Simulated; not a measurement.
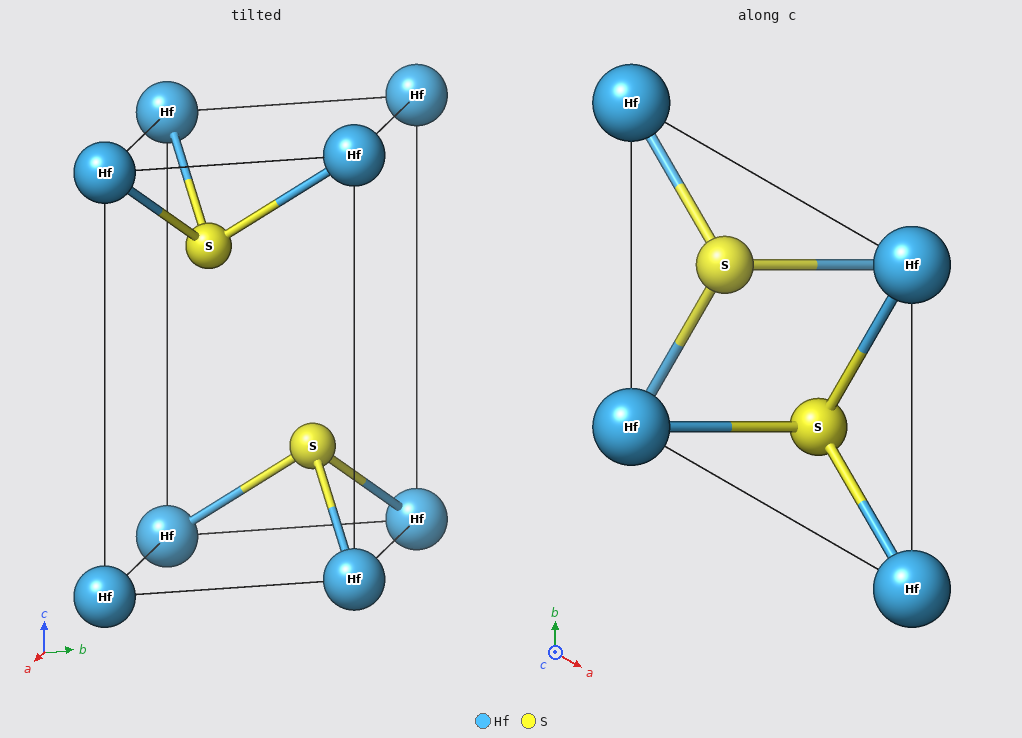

A ball-and-stick rendering, viewed slightly off an axis and along the c axis. Atoms at the boundary of the conventional unit cell (the box) are drawn once for each face, edge or corner they touch. Cell: a = 3.65 Å, b = 3.65 Å, c = 6.13 Å, α = 90.00°, β = 90.00°, γ = 120.00°.

Provenance: a structure listed in the Materials Project. Earlier steps of the study may have refined or changed the cell and positions. It was run through an electronic-structure code as a DFT input.

In words:

The solid is HfS2. Its lattice is primitive hexagonal, its space group P-3m1 (No. 164). The structure is of the kind named cadmium iodide (CdI₂, 1T) type. One cell contains 1 Hf, 2 S, 3 atoms in all. The coordination shell of Hf holds six S in an octahedral arrangement at about 2.5 Å. Around each S lie three Hf in a trigonal pyramidal arrangement at about 2.5 Å. Some metal-metal contacts may not be counted. The contacts within bonding distance build HfS2 layers parallel to (001).

Computational set-up: DFT r2SCAN, scalar-relativistic, plane waves, PAW, 500 eV cutoff, 12×12×6 k-mesh, Gaussian smearing of 0.02 eV, no spin polarisation.

Classify it as metallic or gapped, with the value.

A semiconductor at this level, with a gap of 1.55 eV, indirect.

Predict the Bader charges.

Hf +2.25 e; S -1.13 e.

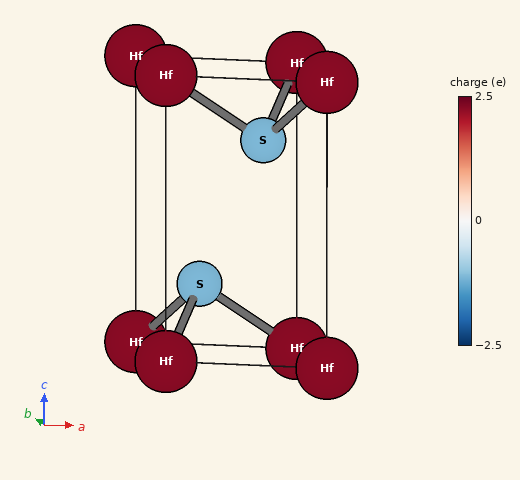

The atoms coloured by those charges. The run's cell of 3 atoms is drawn.

Is this an equilibrium geometry for the method given?

Yes. All forces vanish to within 0.01 eV/Å. The pressure is 0.0 GPa, close to zero.

Time and hardware: the r2SCAN single point behind this (3 atoms in its input) took 86 s of wall time on one thread of Arm Neoverse V1, with a peak memory of 0.71 GiB. Launch command: `dft run input.yaml --threads 1 --pin off --max-ram 2560MiB --backend cpu --events-out ev --progress --plain --runs-dir out`. The host was shared, so the time is rough. The program was a development build.
